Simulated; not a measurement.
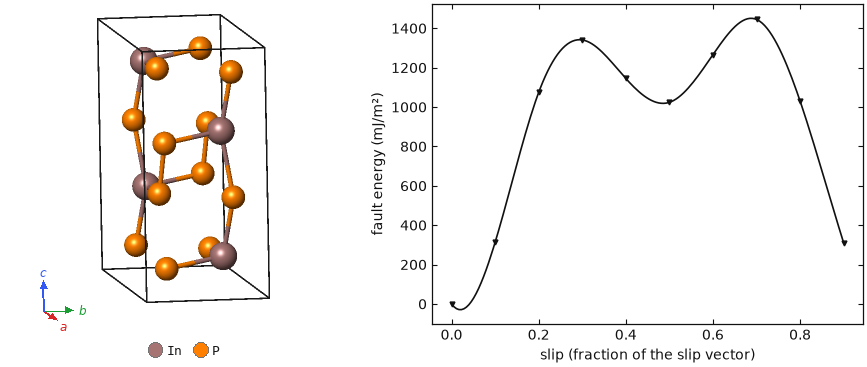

The picture above shows the fault energy against slip for InP₃, space group R-3m (No. 166). The cell is drawn beside the plot.

The given structure:
```
CELL_PARAMETERS angstrom
3.71499 -2.14485 -3.27938
0.00000 4.28970 -3.27938
7.42997 4.28970 6.55875
ATOMIC_POSITIONS crystal
In 0.72672 0.72672 0.63664
In 0.72672 0.72672 0.13664
In 0.27328 0.27328 0.86336
In 0.27328 0.27328 0.36336
P 0.75881 0.20529 0.89736
P 0.75881 0.20529 0.39736
P 0.20529 0.75881 0.89736
P 0.20529 0.75881 0.39736
P 0.20529 0.20529 0.62060
P 0.20529 0.20529 0.12060
P 0.24119 0.79471 0.60264
P 0.24119 0.79471 0.10264
P 0.79471 0.79471 0.87940
P 0.79471 0.79471 0.37940
P 0.79471 0.24119 0.60264
P 0.79471 0.24119 0.10264
```

Method: rigid slide of a crystal across a plane by tilting cell vector c, one fault a cell, unrelaxed, by plane-wave density functional theory with PAW datasets, free energies less that of the undisturbed cell; scalar-relativistic. Level: PBEsol, no spin polarisation.

wave cutoff 420 eV; k mesh 7×7×4; occupations Gaussian; smearing width 0.15 eV; k shift (0, 0, 0) (mesh steps); start relaxed; height of the cut 0 (fraction of cell vector c); slip vector (1, 0) (multiples of cell vectors a and b).

From this curve and the settings, what does the calculation give for the shear traction at the same points?

The shear traction goes from −0.15 GPa at slip 0.0 to −10.99 GPa at 0.9, not monotonically, with a high of 12.87 GPa at 0.2 and a low of −12.79 GPa at 0.8.

```
slip (fraction of the slip vector)  shear traction (GPa)
                               0.0                 -0.15
                               0.1                 11.45
                               0.2                 12.87
                               0.3                 -0.56
                               0.4                 -5.13
                               0.5                  1.52
                               0.6                  6.09
                               0.7                 -1.76
                               0.8                -12.79
                               0.9                -10.99
```

Run times: 10 of the runs behind this (PBEsol single point; inputs of 16 atoms) took 28 to 51 s of wall time each (median 39 s), on 2 threads of Intel Xeon 6975P-C (Granite Rapids). Launch command: `dft run input.yaml --threads 2 --pin off --max-ram 5120MiB --backend cpu --events-out ev --progress --plain --runs-dir out`. The hosts were shared, so the times are rough. The program was a development build.
